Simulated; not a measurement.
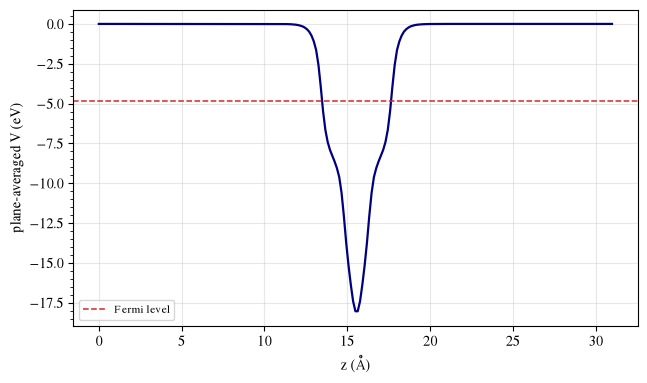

Figure. PtSe₂ (slab). Plane average of the electrostatic potential (local pseudopotential plus Hartree) felt by an electron across the slab.

Computed with DFT PBE+D3(BJ), spin-orbit coupling, plane waves, PAW.

In a PAW calculation such maps are meaningful between the atoms, not at the nuclei.

```yaml
crystal:
  lattice:
    - [3.70690, 0.00000, 0.00000]
    - [-1.85345, 3.21027, 0.00000]
    - [0.00000, 0.00000, 31.12150]
  atoms:
    - { symbol: Se, position: [0.66667, 0.33333, 0.45743] }
    - { symbol: Pt, position: [0.00000, 0.00000, 0.50000] }
    - { symbol: Se, position: [0.33333, 0.66667, 0.54257] }
```

### How far above the Fermi level of the calculation is the vacuum level?

4.9 eV. The slab has a gap, so where the Fermi level lies in it, or at its edge, is a convention, and this isn't a work function in the metallic sense.

### How thick is the slab, and how wide the vacuum?

The outermost nuclei are 2.6 Å apart, in 3 atomic planes; the rest of the cell's height, 28.5 Å, is vacuum.

The PBE+D3(BJ) single point with spin-orbit coupling behind this (3 atoms in its input) needed 76 s of wall time on 4 threads of Arm Neoverse V1, with a peak memory of 2 GiB. The host was shared, and the program was a development build.
